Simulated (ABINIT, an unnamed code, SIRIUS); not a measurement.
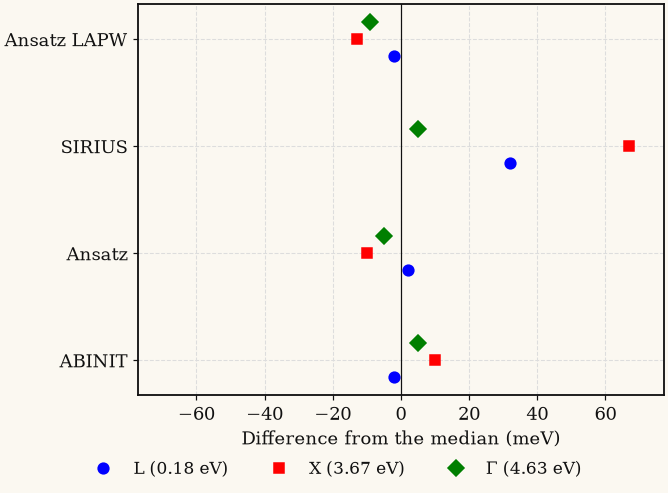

Lowest conduction level at each named k point, counted from the valence-band top at L, for rocksalt PbSe, space group Fm-3m (No. 225), 2 atoms in the primitive cell; cubic a = 6.121 Å. Four runs by three programs used LDA (no spin polarisation, no spin-orbit coupling) on the same cell and 6×6×6 k mesh. The plot shows each result less the median of the plane-wave and all-electron runs, which the legend gives.

What spread should one expect between these programs?

The plane-wave and all-electron programs (unnamed code, ABINIT, unnamed-code LAPW and SIRIUS) agree within 81 meV at these points; their potentials differ as well, also in the shells treated as valence.

| program | kind | valence electrons | L (eV) | X (eV) | Γ (eV) |
| --- | --- | --- | --- | --- | --- |
| ABINIT | plane waves | 20 | 0.182 | 3.682 | 4.632 |
| unnamed code | plane waves | 30 | 0.186 | 3.662 | 4.622 |
| SIRIUS | plane waves | 30 | 0.216 | 3.739 | 4.632 |
| unnamed-code LAPW | all-electron | – | 0.182 | 3.659 | 4.618 |

Settings. JTH PAW LDA v2.0, 463 eV cutoff, Fermi-Dirac smearing of 0.05 eV (ABINIT). Unnamed-code PAW, 420 eV cutoff, Fermi-Dirac smearing of 0.05 eV (unnamed code). PseudoDojo 0.4.1 PBE standard (scalar relativistic), 1177 eV cutoff, Fermi-Dirac smearing of 0.05 eV (SIRIUS). all-electron LAPW, Fermi-Dirac smearing of 0.05 eV (unnamed code).

Spin-orbit coupling is left out, which matters for Pb and Se and can close so small a gap. The unnamed code and unnamed-code LAPW: some modes are imaginary. The unnamed code: the PAW data sets were made with another functional. SIRIUS: the potentials were made for another functional.

Wall times: LDA phonon run in the unnamed code (2 runs), 50 to 60 s each on 1 to 2 threads of Intel Xeon Platinum 8259CL (Skylake/Cascade Lake). The times give a sense of scale. The hosts were shared with other jobs. The unnamed code was a development build.
